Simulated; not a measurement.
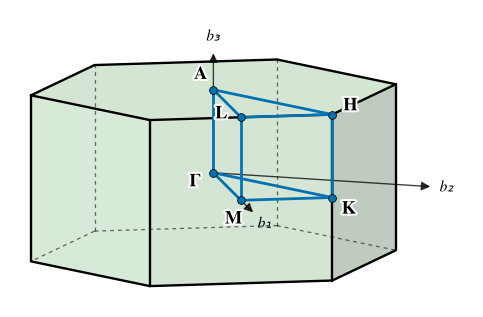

Crystal: GaSb, the geometry relaxed with the program, DFT PBE, scalar-relativistic, plane waves, PAW. The first Brillouin zone and its special points. The drawing is computed from the coordinates (standard cell, symmetry found to 0.002 Å).

Space group No. 186, P6_3mc; a = 4.380 Å, b = 4.380 Å, c = 7.216 Å, α = 90.00°, β = 90.00°, γ = 120.00°.

Labels and path follow the convention of Hinuma et al. (2017), as computed by seekpath; the arrows show the directions of the reciprocal primitive vectors b₁, b₂, b₃, in which coordinates are given; lengths include the factor 2π.

List the special points with their coordinates and distances from Γ.

Answer.
```json
{"point": "Γ", "k₁": "0", "k₂": "0", "k₃": "0", "length of k (1/Å)": "0.000"}
{"point": "A", "k₁": "0", "k₂": "0", "k₃": "1/2", "length of k (1/Å)": "0.435"}
{"point": "K", "k₁": "1/3", "k₂": "1/3", "k₃": "0", "length of k (1/Å)": "0.956"}
{"point": "H", "k₁": "1/3", "k₂": "1/3", "k₃": "1/2", "length of k (1/Å)": "1.051"}
{"point": "M", "k₁": "1/2", "k₂": "0", "k₃": "0", "length of k (1/Å)": "0.828"}
{"point": "L", "k₁": "1/2", "k₂": "0", "k₃": "1/2", "length of k (1/Å)": "0.936"}
```

What is the zone's volume?

Answer. (2π)³ over the primitive cell's volume of 119.88 Å³: 2.07 Å⁻³.

Run time: a run of the PBE cell relaxation behind this (4 atoms in its input) took 2 min of wall time on one thread of Intel Xeon Platinum 8488C (Sapphire Rapids), with a peak memory of 0.58 GiB. Launch command: `dft run input.yaml --threads 1 --pin off --max-ram 2560MiB --backend cpu --events-out ev --progress --plain --runs-dir out`. The host was shared with other jobs. The program was a development build.
